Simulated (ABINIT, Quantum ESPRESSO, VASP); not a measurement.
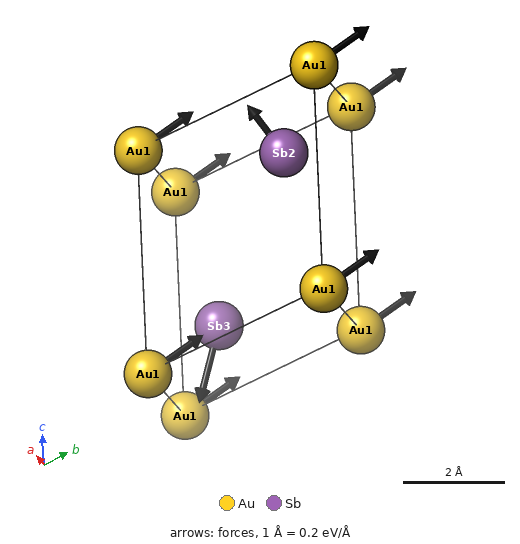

Sb₂Au (3 atoms) with its atoms moved off their places at random, by some hundredths of an ångström. The arrows are the forces from ABINIT (JTH PAW PBE v2.0). The parent cell is a structure as deposited in the Crystallography Open Database.

```
Au Sb
1.0
     0.00000    3.32800    3.32800
     3.32800    0.00000    3.32800
     3.32800    3.32800    0.00000
Au Sb
1 2
Direct
  0.00084 0.00497 0.99312
  0.74537 0.76499 0.74003
  0.23941 0.26273 0.25295
```

The same cell was run in three programs or potential sets. Alike in all runs: functional PBE; k mesh 7 × 7 × 7 on the run's cell of 3 atoms; occupations fermi-dirac, width 0.05 eV; no spin polarisation; no spin-orbit coupling. The table gives the size of the force on each atom, with the net force on the cell removed.

| program | force on Au1 (eV/Å) | force on Sb2 (eV/Å) | force on Sb3 (eV/Å) |
| --- | --- | --- | --- |
| ABINIT (JTH PAW PBE v2.0) | 0.185 | 0.151 | 0.237 |
| VASP (PBE potentials, release 64 Au, Sb) | 0.183 | 0.152 | 0.238 |
| Quantum ESPRESSO (SSSP 1.3 efficiency) | ? | ? | ? |

Question: Estimate the row of Quantum ESPRESSO (SSSP 1.3 efficiency).

Answer: 0.186 eV/Å on Au1, 0.152 eV/Å on Sb2 and 0.239 eV/Å on Sb3. The medians of the other rows are 0.184, 0.151, 0.238 eV/Å.

Question: How well do the programs agree?

Answer: The force on Sb3, the largest, spans 0.237 to 0.239 eV/Å. All rows lie within 0.002 eV/Å of the median force vectors. With one functional throughout, the spread comes from potentials, basis sets and numerical settings. Deviations count direction as well as size.

Wall-clock times with 3 atoms in the input: PBE single point in Quantum ESPRESSO, 8.4 min on one thread of Arm Neoverse V1. Each time covers all that its run computed. The hosts were shared with other jobs, which can slow a run. The version of Quantum ESPRESSO was 7.5.
